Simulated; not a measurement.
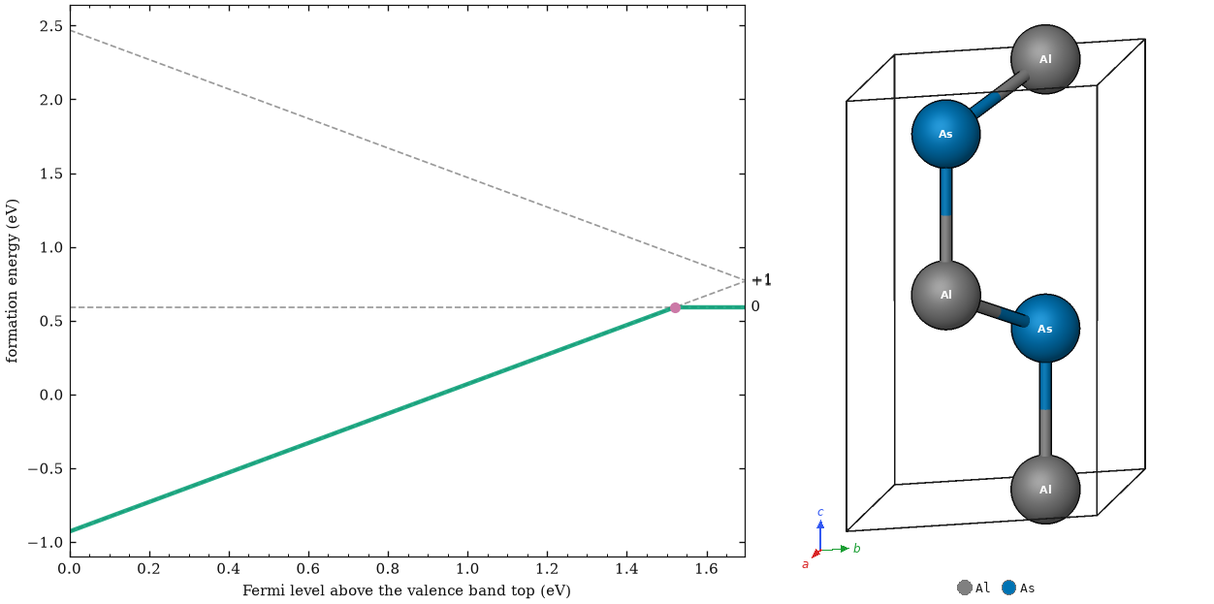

The picture above shows the formation energy of each charge state against the Fermi level for substitution (removed As, added Se) in AlAs. The thick line follows the lowest charge state; the axis spans the host's computed gap. The cell is drawn beside the plot.

Cell as given: a = 4.042 Å, b = 4.042 Å, c = 6.641 Å, α = 90.00°, β = 90.00°, γ = 120.00°; 4 atoms.

Computed with an electronic-structure code: charge states of a point defect in a periodic supercell, each relaxed, energies over the elements' standard states with the Fermi level at the host's valence band top, point-charge and potential alignment terms added, no band filling term, levels over that top; plane waves with PAW datasets; energies extrapolated to zero smearing. Level: PBE, allowed.

```tsv
setting	value
host atoms in supercell	48
wave cutoff	420 eV
k mesh	2×2×2
occupations	Gaussian
smearing width	0.01 eV
k shift	(0, 0, 0) (mesh steps)
start displacement	0 Å
defect kind	substitution
removed element	As
added element	Se
defect place	(0.3333, 0.6667, 0.3753) (fraction of the host cell vector)
host gap	1.695 eV
static dielectric xx yy zz	(11.25, 11.25, 12.03)
```

> At which Fermi levels does the stable charge change?

The stable charge changes at 1.52 eV (+1/0) above the valence band top.

> Which charge is stable in p-type, intrinsic and n-type conditions?

Of the charges run, the lowest is +1 at the valence band top, +1 at mid-gap and 0 at the conduction band bottom, 1.70 eV higher.

Limits of the calculation: bands overlap; charged cell in a neutralising background; coarse k mesh; narrow smearing for a metal; small supercell; starting moments lost; symmetry that the supercell leaves at the site kept.

Wall time of the runs with 48 atoms in the input: PBE single point, 27 s; PBE relaxation (3 runs), 65 s to 4.4 min each. They ran on 4 threads of Arm Neoverse V1. Launch command: `dft run input.yaml --threads 4 --pin off --max-ram 8192MiB --backend cpu --events-out ev --progress --plain --runs-dir out`. This isn't a like-for-like benchmark. The machines were shared, so the times are rough. The program was a development build.
